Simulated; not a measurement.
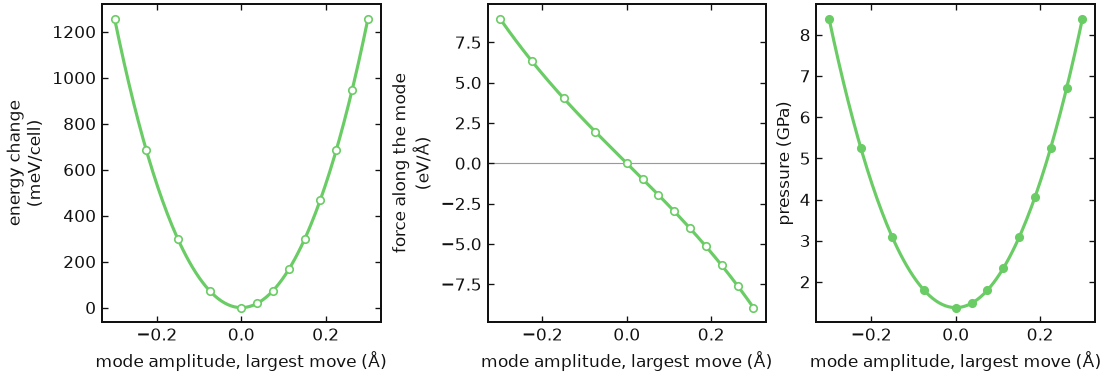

The picture above shows the energy change, force along the mode and pressure against mode amplitude for ZnS, space group F-43m (No. 216).

Starting cell:
```xyz
4
Lattice="0.0000 -2.7046 -2.7046 0.0000 2.7046 -2.7046 5.4093 0.0000 0.0000" Properties=species:S:1:pos:R:3 pbc="T T T"
Zn    2.7046    0.0000   -2.7046
Zn    0.0000    0.0000    0.0000
S     1.3523    1.3523   -1.3523
S     4.0570   -1.3523   -1.3523
```

Displacement pattern for amplitude 1 (x, y, z for each atom, in the order of the cell):
```tsv
atom	x	y	z
Zn1	0.00	-0.22	-0.22
Zn2	0.00	0.22	0.22
S3	0.00	0.71	0.71
S4	0.00	-0.71	-0.71
```

Calculation: a normal mode of the cell frozen into a crystal at growing amplitude, by plane-wave density functional theory with PAW datasets, free energies less that of the undisturbed cell, pressure positive in compression; scalar-relativistic. Level: PBE, no spin polarisation.

wave cutoff 420 eV; k mesh 8×8×6; occupations Gaussian; smearing width 0.05 eV; k shift (0, 0, 0) (mesh steps); start as given.

The points at mode amplitude −0.225, −0.075, 0.15 and 0.3 follow from computed ones by symmetry.

Question: Is the given structure stable along this path?

Answer: Yes: the energy rises on both sides of the starting structure, which is therefore a minimum along this path.

Question: Read off the course of the force along the mode.

Answer: It falls from 8.9 eV/Å at mode amplitude −0.3000 Å to −8.9 eV/Å at 0.3000 Å, and changes sign near 0.000 Å.

Question: What does the pressure do across the range?

Answer: It goes from 8.386 GPa at mode amplitude −0.3000 Å to 8.386 GPa at 0.3000 Å, not monotonically, with a low of 1.374 GPa at 0.0000 Å.

Question: What does the calculation give for the harmonic force constant k (E = k x²/2 near the start)?

Answer: 26 eV/Å².

Keep in mind: reference crystal is not relaxed.

Run times: 9 of the runs behind this (PBE single point; inputs of 4 atoms) took 7.6 to 13 s of wall time each (median 9.7 s), on 2 threads of Arm Neoverse V1. Launch command: `dft run input.yaml --threads 2 --pin off --max-ram 5120MiB --backend cpu --events-out ev --progress --plain --runs-dir out`. The hosts were shared, and the program was a development build.
